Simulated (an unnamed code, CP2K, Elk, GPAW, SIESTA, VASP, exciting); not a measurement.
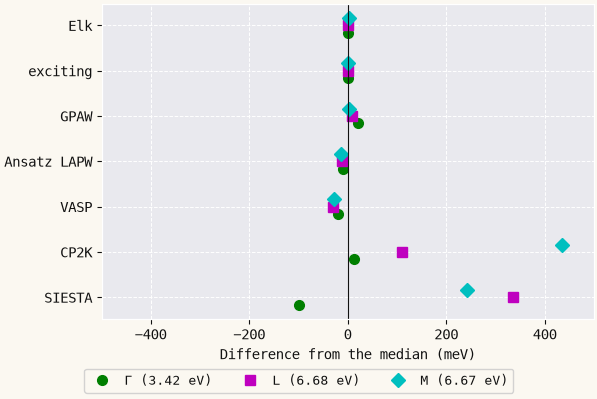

Direct gap at each named k point, for MgO, space group P-6m2, 2 atoms in the cell; a = 2.938 Å, c = 2.680 Å (hexagonal axes). Seven programs ran PBE (no spin polarisation, no spin-orbit coupling) on the same cell and 10×10×10 k mesh. The plot shows each result less the median of the plane-wave and all-electron runs, which the legend gives. The smallest gap over all k points computed is less than these values: 3.03 eV in exciting, from the valence top at (0.3, 0.3, 0) in reduced coordinates to the conduction bottom at Γ.

Q: How well do the programs agree?

A: The plane-wave and all-electron programs (exciting, VASP, unnamed-code LAPW, Elk and GPAW) agree within 41 meV at these points; their potentials differ as well, also in the shells treated as valence. SIESTA departs by up to +336 meV (at L) and CP2K departs by up to +434 meV (at M).

```csv
program,kind,valence electrons,Γ (eV),L (eV),M (eV)
SIESTA,local basis,16,3.322,7.011,6.913
CP2K,local basis,16,3.432,6.786,7.104
VASP,plane waves,8,3.400,6.646,6.642
unnamed-code LAPW,all-electron,–,3.410,6.664,6.656
GPAW,plane waves,16,3.440,6.683,6.672
exciting,all-electron,–,3.420,6.675,6.670
Elk,all-electron,–,3.420,6.676,6.672
```

Settings. PseudoDojo 0.4 standard (PBE files), DZP (energy shift 0.002 Ry) basis, Fermi-Dirac smearing of 0.05 eV (SIESTA). POTENTIAL_UZH Mg GTH-PBE-q10, O GTH-PBE-q6; TZVP-MOLOPT-PBE-GTH basis, Fermi-Dirac smearing of 0.05 eV (CP2K 2026.2). VASP PAW PBE potentials, release 64 (Mg, O), 520 eV cutoff, Fermi-Dirac smearing of 0.05 eV (VASP 6.6.1). all-electron LAPW, Fermi-Dirac smearing of 0.05 eV (unnamed code). GPAW PAW data sets (gpaw-data 1.2.1), 800 eV cutoff, Gaussian smearing of 0.1 eV (GPAW). all-electron LAPW+lo, shipped species files, valence relativity iora*, Gaussian smearing of 0.1 eV (exciting). all-electron APW+lo, Fermi-Dirac smearing of 0.05 eV (Elk).

LDA, GGA and most meta-GGA functionals understate gaps. The usual form of MgO is rocksalt. SIESTA and CP2K: the basis of atomic orbitals isn't converged, which shifts gaps and empty levels.

Run times:

- exciting: on 1 thread of an Arm Neoverse V2, started by `OMP_NUM_THREADS=1 exciting_smp`.
- VASP: on 1 core of an Intel Xeon Platinum 8488C (Sapphire Rapids), started by `mpirun -np 1 vasp_std > vasp.out`.
- unnamed code: 3.5 s of wall time on 1 thread of an AMD EPYC 9R45 (Zen 5), started by `dft run input.yaml --threads 1 --pin off --max-ram 3072MiB --backend cpu --events-out ev --progress --plain --runs-dir out`.
- Elk: on 2 threads of an Arm Neoverse N1, started by `OMP_NUM_THREADS=2 elk`.
- GPAW: on 1 thread of an Arm Neoverse V1, started by `OMP_NUM_THREADS=1 python run.py`.
- SIESTA: on 1 thread of an Arm Neoverse V1, started by `siesta < MgO.fdf > MgO.out 2>&1`.
- CP2K: on 1 thread of an Arm Neoverse V1, started by `OMP_NUM_THREADS=1 cp2k.psmp -i mgo_eos.inp -o mgo_eos.out`.

Timed once on a shared host, so it is rough. A run may also have computed things that aren't shown. The unnamed code was a development build.
